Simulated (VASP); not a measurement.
**Run report: MgCdTe2, band-structure calculation**

System: MgCdTe2 (4 atoms in the cell).
Method: DFT, PBE, plane waves, PAW (VASP 6.6.1).

The structure derives from a Materials Project entry. The geometry comes from this level: r2SCAN (a point of a series of strains). It belongs to a series of runs on one base structure; here: epitaxial_xy strain +3.5%.

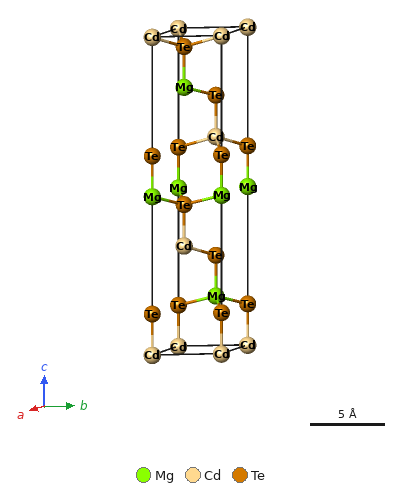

*The structure as given in the input (ball-and-stick view of the cell 3 times as large as that of the calculation, set on its symmetry axes, seen slightly off an axis).*

Near neighbours in the crystal (not all of them lie inside the picture): Mg has 4 Te at 2.80 to 2.86 Å; Cd has 4 Te at 2.85 to 2.89 Å; Te has 1 Cd at 2.85 Å and 3 Mg at 2.86 Å; Te has 3 Cd at 2.89 Å and 1 Mg at 2.80 Å.

## Results in brief

| quantity | value |
| --- | --- |
| outcome | converged |
| space group (tolerance 0.01 Å) | R3m (160) |
| electrons treated | 26 |
| free energy | −11.1616 eV |
| Fermi energy | 2.210 eV |
| band gap | 0.97 eV |
| pressure | −0.58 GPa |
| largest force (length of the vector) | 0.053 eV/Å |
| hardware | 1 CPU thread, shared host |
| wall time | 4.3 min |
| peak memory | 0.54 GiB |

## Remarks

Spin-orbit coupling is left out, which matters for Te.

## INCAR
```
ENCUT = 520.000000
SIGMA = 0.020000
EDIFF = 1.00e-07
GGA = PE
PREC = Accurate
IBRION = -1
ISIF = 2
ISMEAR = -1
NBANDS = 21
NELM = 120
NSW = 0
LASPH = .TRUE.
LCHARG = .FALSE.
LWAVE = .FALSE.
LREAL = .FALSE.
```

## KPOINTS
```
KPOINTS created by Atomic Simulation Environment
0
Gamma
6 6 6
0 0 0
```

## KPOINTS_OPT
```
special points
8
Reciprocal
0.0000000000 0.0000000000 0.0000000000 1
-0.5000000000 -0.5000000000 -0.5000000000 1
-0.5000000000 -0.1876563800 -0.8123436200 1
-0.1876563800 0.1876563800 -0.5000000000 1
0.0000000000 0.0000000000 -0.5000000000 1
0.0000000000 0.3438281900 -0.3438281900 1
-0.3438281900 0.0000000000 -0.6561718100 1
-0.5000000000 0.0000000000 -0.5000000000 1
```

## POSCAR
```
Mg Cd Te
 1.0000000000000000
     2.3846385282994595    1.3767716962169789    7.3015068965031427
    -2.3846385282994595    1.3767716962169789    7.3015068965031427
     0.0000000000000000   -2.7535433924839579    7.3015068964937146
 Mg  Cd  Te
   1   1   2
Cartesian
  0.0000000000000000 -0.0000000000251299 11.0092297649039192
 -0.0000000000000002 -0.0000000000500748 21.9372550452609367
  0.0000000000000002 -0.0000000000435655 19.0857037236361009
 -0.0000000000000000 -0.0000000000187294  8.2052652690351913
```

Launched with:
```bash
mpirun -np 1 vasp_std
```

## OSZICAR
```
N       E                     dE             d eps       ncg     rms          rms(c)
DAV:   1     0.132590752944E+03    0.13259E+03   -0.10540E+04  1344   0.101E+03
DAV:   2    -0.359249473380E+01   -0.13618E+03   -0.13144E+03  1575   0.218E+02
DAV:   3    -0.115152097005E+02   -0.79227E+01   -0.78926E+01  1659   0.520E+01
DAV:   4    -0.116359622216E+02   -0.12075E+00   -0.12073E+00  1768   0.610E+00
DAV:   5    -0.116370077183E+02   -0.10455E-02   -0.10455E-02  1619   0.590E-01    0.543E+00
DAV:   6    -0.111958079816E+02    0.44120E+00   -0.78990E-01  1489   0.725E+00    0.433E+00
DAV:   7    -0.111554786585E+02    0.40329E-01   -0.33138E-01  1534   0.274E+00    0.185E+00
DAV:   8    -0.111599625552E+02   -0.44839E-02   -0.22179E-02  1454   0.138E+00    0.689E-01
DAV:   9    -0.111614076521E+02   -0.14451E-02   -0.34962E-03  1517   0.514E-01    0.116E-01
DAV:  10    -0.111614745646E+02   -0.66912E-04   -0.96401E-04  1489   0.296E-01    0.598E-02
DAV:  11    -0.111615573804E+02   -0.82816E-04   -0.14400E-04  1439   0.701E-02    0.161E-02
DAV:  12    -0.111615809369E+02   -0.23556E-04   -0.28998E-05  1573   0.315E-02    0.855E-03
DAV:  13    -0.111615875691E+02   -0.66323E-05   -0.18312E-05  1394   0.282E-02    0.398E-03
DAV:  14    -0.111615880643E+02   -0.49517E-06   -0.83584E-07  1649   0.577E-03    0.266E-03
DAV:  15    -0.111615882051E+02   -0.14084E-06   -0.34282E-07  1424   0.299E-03    0.579E-04
DAV:  16    -0.111615881921E+02    0.13009E-07   -0.51061E-08  1228   0.134E-03
   1 F= -.11161588E+02 E0= -.11161588E+02  d E =-.110639E-10
       N       E                     dE             ncg
DAV:   1     0.192066393033E+04   -0.44164E+04      336
DAV:   2     0.851043469903E+03   -0.10696E+04      389
DAV:   3     0.793157046237E+03   -0.57886E+02      409
DAV:   4     0.792310705149E+03   -0.84634E+00      440
DAV:   5     0.792303579864E+03   -0.71253E-02      413
DAV:   6     0.792303452973E+03   -0.12689E-03      445
DAV:   7     0.792303450600E+03   -0.23730E-05      436
DAV:   8     0.792303450566E+03   -0.33774E-07      301
```

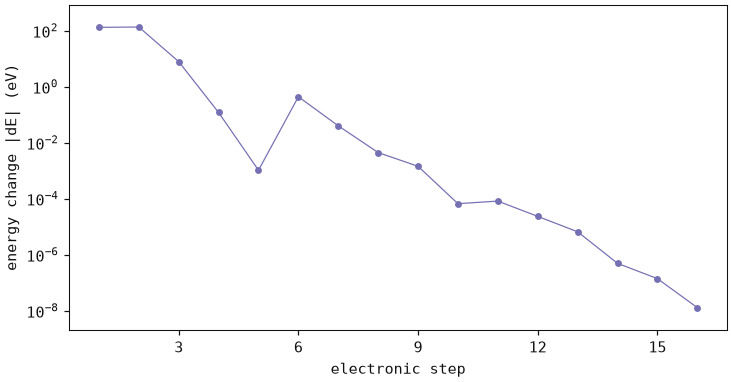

*Convergence of the self-consistent field: energy change |dE| against the electronic step.*

It takes 16 electronic steps. The density is held fixed in the first few steps, and dE rises again when its update begins.

## Parts of OUTCAR
```
k-points           NKPTS =     32   k-points in BZ     NKDIM =     32   number of bands    NBANDS=     21

   NELECT =      26.0000    total number of electrons

   dimension x,y,z NGX =    60 NGY =   60 NGZ =   60
   dimension x,y,z NGXF=   120 NGYF=  120 NGZF=  120

  energy-cutoff  :      520.00
  volume of cell :      143.83
      direct lattice vectors                 reciprocal lattice vectors
     2.384638528  1.376771696  7.301506897     0.209675384  0.121056140  0.045652677
    -2.384638528  1.376771696  7.301506897    -0.209675384  0.121056140  0.045652677
     0.000000000 -2.753543392  7.301506896     0.000000000 -0.242112279  0.045652677

 k-points in reciprocal lattice and weights: KPOINTS created by Atomic Simulation Env
   0.00000000  0.00000000  0.00000000       0.005
   0.16666667  0.00000000  0.00000000       0.028
   0.33333333 -0.00000000  0.00000000       0.028
   0.50000000 -0.00000000  0.00000000       0.014
   0.16666667  0.16666667  0.00000000       0.028
   0.33333333  0.16666667  0.00000000       0.056
   0.50000000  0.16666667  0.00000000       0.056
  -0.33333333  0.16666667 -0.00000000       0.056
  -0.16666667  0.16666667  0.00000000       0.028
   0.33333333  0.33333333  0.00000000       0.028
   0.50000000  0.33333333  0.00000000       0.056
  -0.33333333  0.33333333  0.00000000       0.028
   0.50000000  0.50000000  0.00000000       0.014
   0.16666667  0.16666667  0.16666667       0.009
   0.33333333  0.16666667  0.16666667       0.028
   0.50000000  0.16666667  0.16666667       0.028
  -0.33333333  0.16666667  0.16666667       0.028
  -0.16666667  0.16666667  0.16666667       0.028
   0.33333333  0.33333333  0.16666667       0.028
   0.50000000  0.33333333  0.16666667       0.056
  -0.33333333  0.33333333  0.16666667       0.056
  -0.16666667  0.33333333  0.16666667       0.056
   0.50000000  0.50000000  0.16666667       0.028
  -0.33333333  0.50000000  0.16666667       0.056
  -0.16666667  0.50000000  0.16666667       0.028
  -0.33333333 -0.33333333  0.16666667       0.028
   0.33333333  0.33333333  0.33333333       0.009
   0.50000000  0.33333333  0.33333333       0.028
  -0.33333333  0.33333333  0.33333333       0.028
   0.50000000  0.50000000  0.33333333       0.028
  -0.33333333  0.50000000  0.33333333       0.028
   0.50000000  0.50000000  0.50000000       0.005

 E-fermi :   2.2099

 k-point     1 :       0.0000    0.0000    0.0000
  band No.  band energies     occupation
      1      -8.7699      2.00000
      2      -8.2820      2.00000
      3      -6.1356      2.00000
      4      -6.1356      2.00000
      5      -5.9641      2.00000
      6      -5.9641      2.00000
      7      -5.8693      2.00000
      8      -1.8075      2.00000
      9       0.8591      2.00000
     10       0.8591      2.00000
     11       1.6157      2.00000
     12       1.6157      2.00000
     13       1.8166      2.00000
     14       2.7842      0.00000
     15       3.9454      0.00000
     16       6.4675      0.00000
     17       6.4675      0.00000
     18       6.7209      0.00000
     19       6.7209      0.00000
     20       7.0795      0.00000
     21       8.6219      0.00000

 k-point     2 :       0.1667    0.0000    0.0000
  band No.  band energies     occupation
      1      -8.6850      2.00000
      2      -8.2523      2.00000
      3      -6.1183      2.00000
      4      -6.1016      2.00000
      5      -5.9734      2.00000
      6      -5.9634      2.00000
      7      -5.8404      2.00000
      8      -1.6802      2.00000
      9       0.1607      2.00000
     10       0.4096      2.00000
     11       0.7336      2.00000
     12       1.3394      2.00000
     13       1.5668      2.00000
     14       3.9680      0.00000
     15       4.7328      0.00000
     16       6.2232      0.00000
     17       6.4376      0.00000
     18       6.9479      0.00000
     19       7.2796      0.00000
     20       7.3078      0.00000
     21       8.8610      0.00000

 k-point     3 :       0.3333   -0.0000    0.0000
  band No.  band energies     occupation
      1      -8.4959      2.00000
      2      -8.2032      2.00000
      3      -6.0862      2.00000
      4      -6.0319      2.00000
      5      -5.9744      2.00000
      6      -5.9584      2.00000
      7      -5.7680      2.00000
      8      -1.6250      2.00000
      9      -0.7996      2.00000
     10      -0.4207      2.00000
     11       0.5326      2.00000
     12       0.8607      2.00000
     13       0.9014      2.00000
     14       4.6849      0.00000
     15       5.0828      0.00000
     16       6.3049      0.00000
     17       7.1870      0.00000
     18       7.6357      0.00000
     19       7.8585      0.00000
     20       8.4455      0.00000
     21       8.4956      0.00000

 k-point     4 :       0.5000   -0.0000    0.0000
  band No.  band energies     occupation
      1      -8.3836      2.00000
      2      -8.1914      2.00000
      3      -6.0722      2.00000
      4      -6.0196      2.00000
      5      -5.9532      2.00000
      6      -5.9467      2.00000
      7      -5.7148      2.00000
      8      -1.8463      2.00000
      9      -1.2568      2.00000
     10      -0.0021      2.00000
     11       0.1891      2.00000
     12       0.4743      2.00000
     13       0.6219      2.00000
     14       4.7479      0.00000
     15       4.9606      0.00000
     16       6.5900      0.00000
     17       6.9877      0.00000
     18       8.0652      0.00000
     19       8.3126      0.00000
     20       8.3705      0.00000
     21       8.7133      0.00000

 k-point     5 :       0.1667    0.1667    0.0000
  band No.  band energies     occupation
      1      -8.6778      2.00000
      2      -8.2594      2.00000
      3      -6.1182      2.00000
      4      -6.1004      2.00000
      5      -5.9742      2.00000
      6      -5.9633      2.00000
      7      -5.8478      2.00000
      8      -1.6465      2.00000
      9       0.1925      2.00000
     10       0.3211      2.00000
     11       0.6512      2.00000
     12       1.4561      2.00000
     13       1.6484      2.00000
     14       3.8360      0.00000
     15       4.6997      0.00000
     16       6.2984      0.00000
     17       6.6350      0.00000
     18       6.7621      0.00000
     19       7.2527      0.00000
     20       7.3941      0.00000
     21       8.4183      0.00000

 [... the levels of 26 k-points are left out ...]

 k-point    32 :       0.5000    0.5000    0.5000
  band No.  band energies     occupation
      1      -8.6072      2.00000
      2      -8.4535      2.00000
      3      -6.1358      2.00000
      4      -6.1358      2.00000
      5      -5.9659      2.00000
      6      -5.9638      2.00000
      7      -5.9638      2.00000
      8      -0.7407      2.00000
      9      -0.0773      2.00000
     10       0.9796      2.00000
     11       0.9796      2.00000
     12       1.4266      2.00000
     13       1.4266      2.00000
     14       3.6171      0.00000
     15       4.3825      0.00000
     16       6.8708      0.00000
     17       6.8708      0.00000
     18       6.9542      0.00000
     19       6.9542      0.00000
     20       7.1150      0.00000
     21       7.6498      0.00000

  Total       -1.1601113     -1.1601113      0.7507455      0.0000000     -0.0000000      0.0000000
  in kB      -12.9229606    -12.9229606      8.3628647      0.0000000     -0.0000000      0.0000000
  external PRESSURE =      -5.8276855 kB  Pullay stress =       0.0000000 kB

 POSITION                                       TOTAL-FORCE (eV/Angst)
 -----------------------------------------------------------------------------------
      0.00000     -0.00000     11.00923         0.000000     -0.000000      0.006436
      0.00000     -0.00000      0.03273         0.000000     -0.000000      0.011756
      0.00000     -0.00000     19.08570         0.000000      0.000000     -0.052917
      0.00000     -0.00000      8.20527         0.000000     -0.000000      0.034724
 -----------------------------------------------------------------------------------
    total drift:                                0.000000      0.000000      0.000396

  FREE ENERGIE OF THE ION-ELECTRON SYSTEM (eV)
  ---------------------------------------------------
  free  energy   TOTEN  =       -11.1615881921 eV

  energy  without entropy=      -11.1615881921  energy(sigma->0) =      -11.16158819
```

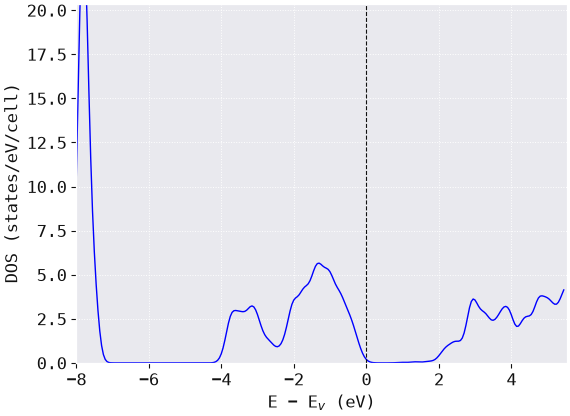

*Density of states (the curve is built from the levels of the k mesh with Gaussians 0.3 eV wide, which also blur the band edges), with energies from the valence-band top.*

There is a gap of 0.97 eV on the k-point mesh. Small ripples come from the finite k-point mesh.

Hardware: one MPI rank of Intel Xeon Platinum 8488C. The machine was shared with other jobs.
